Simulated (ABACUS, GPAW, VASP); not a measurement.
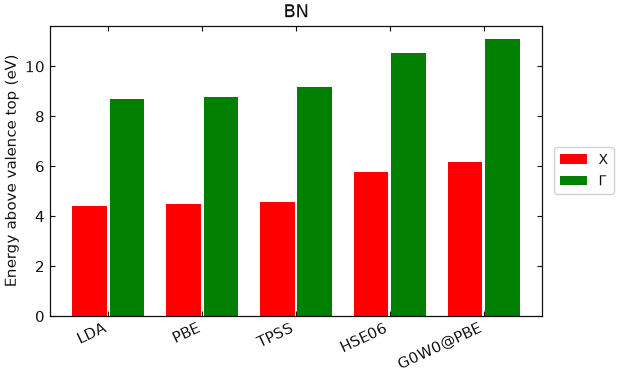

Lowest conduction level at each named k point, counted from the valence-band top at Γ, by several methods on one cell of zincblende BN, space group F-43m, 2 atoms in the primitive cell; cubic a = 3.626 Å. All runs are without spin-orbit coupling and carry no moments.

| method | program | X (eV) | Γ (eV) |
| --- | --- | --- | --- |
| LDA | ABACUS | 4.40 | 8.70 |
| PBE | ABACUS | 4.47 | 8.78 |
| TPSS | ABACUS | 4.58 | 9.19 |
| HSE06 | VASP | 5.78 | 10.53 |
| G0W0@PBE | GPAW | 6.16 | 11.08 |

What does G0W0@LDA give? It was run as: LDA, the program's PAW data sets (release 1.2.1) made for this functional, 8×8×8 k mesh, 600 eV cutoff, Fermi-Dirac smearing of 0.001 eV (GPAW 26.7.0), G0W0 with response cutoff 150 eV, frequency model plasmon pole and response bands 49, extrapolated in the response cutoff.

Answer. It starts from LDA, whose row gives 4.40 eV at X in another program. G0W0@LDA gives 6.12 eV at X and 10.99 eV at Γ, which is +1.72 eV from LDA at X.

How do the methods rank at X?

Answer. From low to high: LDA 4.40, PBE 4.47, TPSS 4.58, HSE06 5.78, G0W0@LDA 6.12, G0W0@PBE 6.16 eV. Too close to rank are LDA against PBE (different potentials and cutoffs) and G0W0@LDA against G0W0@PBE (different potentials, meshes and GW settings).

Do the methods agree on which of these conduction levels is lowest?

Answer. Yes: all put it at X.

Settings. LDA: PseudoDojo NC SR 0.4.1 LDA standard, 10×10×10 k mesh, 1143 eV cutoff, Fermi-Dirac smearing of 0.05 eV (ABACUS 3.10.1). PBE: GBRV ultrasoft 1.5 PBE, 10×10×10 k mesh, 544 eV cutoff, Fermi-Dirac smearing of 0.05 eV (ABACUS 3.10.1). TPSS: SG15 ONCV 1.2 PBE, 8×8×8 k mesh, 1320 eV cutoff, Fermi-Dirac smearing of 0.05 eV (ABACUS 3.10.1). HSE06: VASP PAW PBE potentials, release 64 (N, B), 8×8×8 k mesh, 600 eV cutoff, Gaussian smearing of 0.01 eV (VASP). G0W0@PBE: PBE, GPAW PAW data sets (gpaw-data 1.2.1), 10×10×10 k mesh, 600 eV cutoff, Fermi-Dirac smearing of 0.001 eV (GPAW 26.7.0), G0W0 with response cutoff 200 eV, frequency model plasmon pole and response bands 76, extrapolated in the response cutoff.

These are six of the 50 methods that were run on this cell. The runs come from different programs and meshes, which adds differences of its own. The usual form of BN is layered hexagonal. LDA, GGA and most meta-GGA functionals understate gaps. G0W0@LDA and G0W0@PBE: the quasiparticle gap is taken among the few k points that were corrected. G0W0@LDA and G0W0@PBE: the long-wavelength limit can be off by a per cent or two. TPSS: the potentials were made for another functional. HSE06: the PAW data sets were made with another functional. G0W0@LDA: the k mesh is coarse. The GW runs differ in bands or cutoffs.

Wall times with 2 atoms in the input: GPAW (2 runs), 3.5 to 19 min each on one thread. They ran on various Arm Neoverse and Intel Xeon processors. The hosts were shared with other jobs.
